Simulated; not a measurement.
## Two runs on SiO$_{2}$

System: SiO$_{2}$ (P6₄22, 9 atoms in the cell).
Method of the first run: Kohn-Sham DFT of a periodic cell, PBE, built-in PAW, no spin polarisation.

The structure derives from a Materials Project entry. Text and figures count atoms from 1; the logs count them from 0 in places.

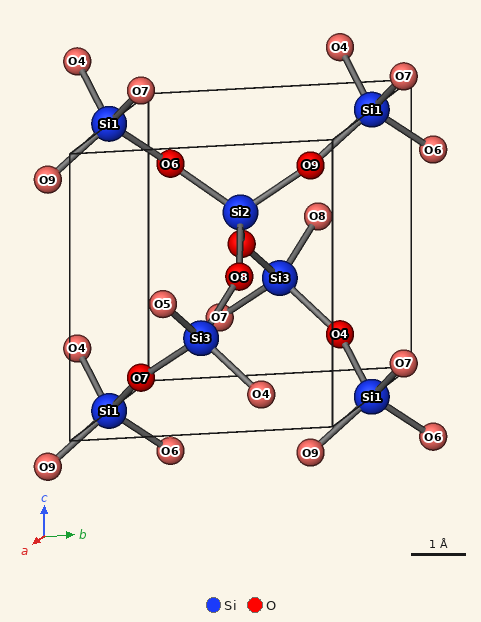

The input geometry (ball-and-stick view of the cell of the calculation, seen slightly off an axis; neighbours outside the cell are drawn fainter; atoms are numbered from 1 in the order of the input). An atom can appear more than once, as a periodic image. Near neighbours in the periodic cell (some may lie outside the picture): Si has 4 O at 1.61 Å; O has 2 Si at 1.61 Å.

**The input, the first run**
```yaml
crystal:
  lattice:
    - [5.0605222284, 0.0, 0.0]
    - [-2.5302611142, 4.3825408062, 0.0]
    - [0.0, 0.0, 5.54135331]
  atoms:
    - { symbol: Si, position: [0.5, 0.0, 0.0] }
    - { symbol: Si, position: [0.5, 0.5, 0.6666666667] }
    - { symbol: Si, position: [0.0, 0.5, 0.3333333333] }
    - { symbol: O, position: [0.20860537, 0.79139463, 0.1666666667] }
    - { symbol: O, position: [0.20860537, 0.41721074, 0.5] }
    - { symbol: O, position: [0.41721074, 0.20860537, 0.8333333333] }
    - { symbol: O, position: [0.79139463, 0.20860537, 0.1666666667] }
    - { symbol: O, position: [0.79139463, 0.58278926, 0.5] }
    - { symbol: O, position: [0.58278926, 0.79139463, 0.8333333333] }
hamiltonian:
  xc: pbe
  pseudopotentials: { kind: paw }
kpoints:
  mp_grid: { grid: [6, 6, 5] }
scf:
  occupations: { method: fermi_dirac, width: 0.05 }
output:
  forces: true
  stress: true
  eigenvalues: true
relax:
  f_tol: 0.01
  max_steps: 40
  cell: { stress_tol: 0.05 }
```

Command:
```bash
dft run input.yaml --threads 4 --pin off --max-ram 11264MiB --backend cpu --events-out ev --progress --plain --runs-dir out
```

Hardware: 4 threads of Arm Neoverse V1, 24 GiB of memory available, shared host.

**Output, shortened to warnings, some set-up lines, iterations and results (the first run)**
```
Basis set: ecut = 420 eV, 2449 PW (Γ), exchange–correlation on 72×72×80 points (8 copies of the dense FFT grid, shifted against one another)
Symmetry: 12 space group operations
k-points: 21 of 180 (time reversal used)
Initial density: superposition of atomic densities (neutral atoms: chi_scale 0, normalization atom), corrected by the library's trained network
[...]
SCF iter   1: F=—  HF=-5322.137756 eV  |F-HF|=—  |Δ(HF+E_count)|=         —  Δρ=1.63e-3  dr2=2.10e-3  ethr=1.77e-3  ⟨swp⟩=6.7  Hψ=3823  notcnv=0  defer=16
SCF iter   2: F=—  HF=-5322.139657 eV  |F-HF|=—  |Δ(HF+E_count)|=   1.90e-3  Δρ=5.94e-4  dr2=1.77e-4  ethr=4.37e-6  ⟨swp⟩=2.3  Hψ=1360  notcnv=0  defer=28
SCF iter   3: F=—  HF=-5322.140042 eV  |F-HF|=—  |Δ(HF+E_count)|=   3.85e-4  Δρ=2.47e-4  dr2=4.22e-5  ethr=3.69e-7  ⟨swp⟩=2.7  Hψ=1181  notcnv=0  defer=28
SCF iter   4: F=—  HF=-5322.140084 eV  |F-HF|=—  |Δ(HF+E_count)|=   4.24e-5  Δρ=3.96e-5  dr2=1.76e-6  ethr=8.79e-8  ⟨swp⟩=2.0  Hψ=1057  notcnv=0  defer=28
SCF iter   5: F=—  HF=-5322.140086 eV  |F-HF|=—  |Δ(HF+E_count)|=   1.88e-6  Δρ=7.94e-6  dr2=1.28e-7  ethr=3.66e-9  ⟨swp⟩=3.0  Hψ=1327  notcnv=0  defer=28
[... 40 lines ...]
SCF iter   3: F=—  HF=-5322.192375 eV  |F-HF|=—  |Δ(HF+E_count)|=   3.36e-8  Δρ=2.45e-6  dr2=5.26e-9  ethr=5.12e-11  ⟨swp⟩=2.3  Hψ=1129  notcnv=0
SCF iter   4: F=—  HF=-5322.192375 eV  |F-HF|=—  |Δ(HF+E_count)|=   2.56e-9  Δρ=5.37e-7  dr2=2.60e-10  ethr=1.10e-11  ⟨swp⟩=2.0  Hψ=1010  notcnv=0
SCF iter   5: F=-5322.192375 eV  HF=-5322.192375 eV  |F-HF|=2.18e-11  |Δ(HF+E_count)|=  8.44e-10  Δρ=9.56e-8  dr2=1.08e-11  ethr=1.00e-12  ⟨swp⟩=6.9  Hψ=2752  notcnv=0
SCF 7 converged in 5 iterations: F = -5322.192375 eV  dr2 = 1.08e-11
relax step   7: F+E_penalty+E_count = -5322.19237454 eV  Δ(F+E_penalty+E_count) = -5.070e-4 eV  max|allowed force component| = 1.138e-4 eV/Å  Δτ_max = 0.0000 Å  P = +0.010 …
basis re-selected at this cell: Δ(F+E_penalty+E_count) = -5.070e-4 eV, ΔP = +0.004 GPa vs the last step (what re-selecting the basis moved, of the pressure what is left beyond the Pulay correction that the steps carried, after the strain that the cell walked since its last selection, with what the …
SCF converged after 5 iterations
Free energy (F): -5322.192375 eV
Harris-Foulkes:  -5322.192375 eV  (|F-HF|=2.18e-11)
Internal energy: -5322.192375 eV  (E = F + TS)
E sigma→0 (E₀):  -5322.192375 eV
Fermi energy:    4.499429 eV
--- Per-component energies (eV) ---
  E_band       = -250.257762
  E_kinetic    = 1204.578030
  E_local      = -3194.433175  (includes V_loc(G=0)·N_el)
  E_nonlocal   = 359.422897
  E_hartree    = 1159.702673
  E_xc         = -611.455444
  E_vxc        = -709.557341  (∫ρ·V_xc dr)
  E_paw        = -2493.638738  (= ΣΔE_a)
  E_vpaw       = -229.689142  (= ΣTr[D̂ρ^β])
  E_aug_tail   = 0.015600  (compensation charges beyond the density's cutoff)
  E_ewald      = -1746.384217
  E_smearing   = -0.000000  (= −TS)
  E_closure    = 0.000000  (closes the sum)
  Σ components = -5322.192375   (vs F -5322.192375, Δ=0.00e0)
--- Forces (eV/Å), atoms counted from 1 ---
  atom   1  Si     0.00000000     0.00000000    -0.00000000
  atom   2  Si     0.00000000    -0.00000000     0.00000000
  atom   3  Si    -0.00000000    -0.00000000    -0.00000000
  atom   4  O      0.00009856    -0.00005691     0.00000000
  atom   5  O      0.00000000     0.00011381    -0.00000000
  atom   6  O      0.00009856     0.00005691     0.00000000
  atom   7  O     -0.00009856     0.00005691    -0.00000000
  atom   8  O      0.00000000    -0.00011381     0.00000000
  atom   9  O     -0.00009856    -0.00005691    -0.00000000
  max |Σ_I F_I| component: 2.26e-17 eV/Å
--- Stress (GPa, compression-positive) ---
        0.010156       0.000000      -0.000000
       -0.000000       0.010156       0.000000
       -0.000000       0.000000       0.010816
  P = ⅓ Tr σ = 0.0104 GPa (0.104 kbar)
--- Relaxed structure (5 steps of the walk, 5 accepted, 2 SCFs on fresh bases) ---
  F+E_penalty+E_count = -5322.19237454 eV   max|allowed force component| = 1.138e-4 eV/Å   (the final SCF, on the basis selected at the relaxed cell)
  cell:  # Å, volume = 126.0703 Å³
    - [5.105370837045629, 0.0, 2.450380080179442e-34]
[...]
```

The second run used a changed input.

**The two runs side by side**

| quantity | the first run | the second run |
| --- | --- | --- |
| outcome | converged | converged |
| free energy per atom (eV) | −591.3547 | −591.5125 |
| gap on the mesh (eV) | 5.54 | 5.57 |
| pressure (GPa) | 0.01 | 0.01 |
| volume per atom (Å³) | 14.01 | 13.92 |
| largest force (eV/Å) | 0.000 | 0.000 |
| SCF iterations | 36 | 39 |
| irreducible k-points | 21 | 21 |
| wall time (shared host) | 16 s | 19 s |

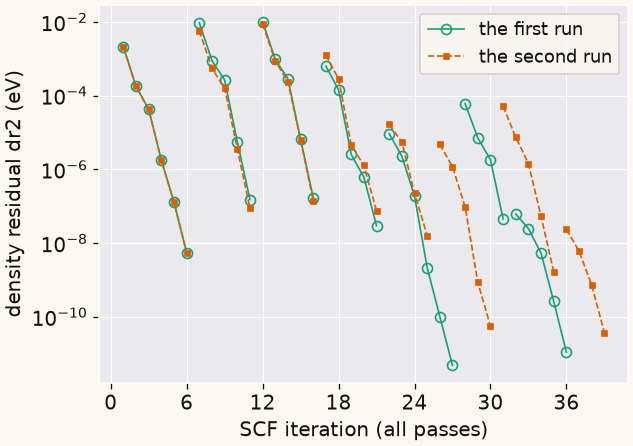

Convergence of the two runs: density residual dr2 against the SCF iteration. A break in a curve parts two SCF passes. The first run takes 36 iterations in all, and the second run takes 39.

What was changed in the input?

The change (lines with − go, lines with + come):
```diff
+  dispersion: d4
```

The total energies belong to different models, so their difference says nothing on which is more stable or more accurate. The volume per atom goes from 14.01 to 13.92 Å³. The SCF takes 39 iterations over all geometry steps against 36.

**Output, shortened to warnings, some set-up lines, iterations and results (the second run)**
```
Basis set: ecut = 420 eV, 2449 PW (Γ), exchange–correlation on 72×72×80 points (8 copies of the dense FFT grid, shifted against one another)
Symmetry: 12 space group operations
k-points: 21 of 180 (time reversal used)
Initial density: superposition of atomic densities (neutral atoms: chi_scale 0, normalization atom), corrected by the library's trained network
[...]
SCF iter   1: F=—  HF=-5323.573565 eV  |F-HF|=—  |Δ(HF+E_count)|=         —  Δρ=1.63e-3  dr2=2.10e-3  ethr=1.77e-3  ⟨swp⟩=6.7  Hψ=3823  notcnv=0  defer=16
SCF iter   2: F=—  HF=-5323.575466 eV  |F-HF|=—  |Δ(HF+E_count)|=   1.90e-3  Δρ=5.94e-4  dr2=1.77e-4  ethr=4.37e-6  ⟨swp⟩=2.3  Hψ=1360  notcnv=0  defer=28
SCF iter   3: F=—  HF=-5323.575851 eV  |F-HF|=—  |Δ(HF+E_count)|=   3.85e-4  Δρ=2.47e-4  dr2=4.22e-5  ethr=3.69e-7  ⟨swp⟩=2.7  Hψ=1181  notcnv=0  defer=28
SCF iter   4: F=—  HF=-5323.575893 eV  |F-HF|=—  |Δ(HF+E_count)|=   4.24e-5  Δρ=3.96e-5  dr2=1.76e-6  ethr=8.79e-8  ⟨swp⟩=2.0  Hψ=1057  notcnv=0  defer=28
SCF iter   5: F=—  HF=-5323.575895 eV  |F-HF|=—  |Δ(HF+E_count)|=   1.88e-6  Δρ=7.94e-6  dr2=1.28e-7  ethr=3.66e-9  ⟨swp⟩=3.0  Hψ=1327  notcnv=0  defer=28
[... 45 lines ...]
SCF iter   2: F=—  HF=-5323.612351 eV  |F-HF|=—  |Δ(HF+E_count)|=   6.36e-5  Δρ=5.07e-6  dr2=6.01e-9  ethr=4.87e-11  ⟨swp⟩=3.1  Hψ=1461  notcnv=0
SCF iter   3: F=—  HF=-5323.612351 eV  |F-HF|=—  |Δ(HF+E_count)|=   1.27e-8  Δρ=1.81e-6  dr2=7.17e-10  ethr=1.25e-11  ⟨swp⟩=3.0  Hψ=1262  notcnv=0
SCF iter   4: F=-5323.612351 eV  HF=-5323.612351 eV  |F-HF|=8.09e-11  |Δ(HF+E_count)|=   2.12e-9  Δρ=1.43e-7  dr2=3.66e-11  ethr=1.00e-12  ⟨swp⟩=5.2  Hψ=3250  notcnv=0
SCF 8 converged in 4 iterations: F = -5323.612351 eV  dr2 = 3.66e-11
relax step   8: F+E_penalty+E_count = -5323.61235106 eV  Δ(F+E_penalty+E_count) = -5.735e-4 eV  max|allowed force component| = 6.606e-5 eV/Å  Δτ_max = 0.0000 Å  P = +0.012 …
basis re-selected at this cell: Δ(F+E_penalty+E_count) = -5.735e-4 eV, ΔP = +0.004 GPa vs the last step (what re-selecting the basis moved, of the pressure what is left beyond the Pulay correction that the steps carried, after the strain that the cell walked since its last selection, with what the …
SCF converged after 4 iterations
Free energy (F): -5323.612351 eV
Harris-Foulkes:  -5323.612351 eV  (|F-HF|=8.09e-11)
Internal energy: -5323.612351 eV  (E = F + TS)
E sigma→0 (E₀):  -5323.612351 eV
Fermi energy:    4.564024 eV
--- Per-component energies (eV) ---
  E_band       = -248.164267
  E_kinetic    = 1205.425507
  E_local      = -3185.172437  (includes V_loc(G=0)·N_el)
  E_nonlocal   = 359.686599
  E_hartree    = 1155.795254
  E_xc         = -611.716031
  E_vxc        = -709.890762  (∫ρ·V_xc dr)
  E_paw        = -2493.759912  (= ΣΔE_a)
  E_vpaw       = -229.819399  (= ΣTr[D̂ρ^β])
  E_aug_tail   = 0.015595  (compensation charges beyond the density's cutoff)
  E_ewald      = -1752.464613
  E_disp       = -1.422313  (pairwise vdW)
  E_smearing   = -0.000000  (= −TS)
  E_closure    = -0.000000  (closes the sum)
  Σ components = -5323.612351   (vs F -5323.612351, Δ=0.00e0)
--- Forces (eV/Å), atoms counted from 1 ---
  atom   1  Si    -0.00000000    -0.00000000    -0.00000000
  atom   2  Si     0.00000000    -0.00000000    -0.00000000
  atom   3  Si     0.00000000     0.00000000     0.00000000
  atom   4  O     -0.00005721     0.00003303    -0.00000000
  atom   5  O     -0.00000000    -0.00006606    -0.00000000
  atom   6  O     -0.00005721    -0.00003303     0.00000000
  atom   7  O      0.00005721    -0.00003303     0.00000000
  atom   8  O     -0.00000000     0.00006606     0.00000000
  atom   9  O      0.00005721     0.00003303    -0.00000000
  max |Σ_I F_I| component: 2.13e-17 eV/Å
--- Stress (GPa, compression-positive) ---
        0.011377       0.000000      -0.000000
        0.000000       0.011377      -0.000000
       -0.000000      -0.000000       0.012086
  P = ⅓ Tr σ = 0.0116 GPa (0.116 kbar)
--- Relaxed structure (6 steps of the walk, 6 accepted, 2 SCFs on fresh bases) ---
  F+E_penalty+E_count = -5323.61235106 eV   max|allowed force component| = 6.606e-5 eV/Å   (the final SCF, on the basis selected at the relaxed cell)
  cell:  # Å, volume = 125.2949 Å³
[...]
```
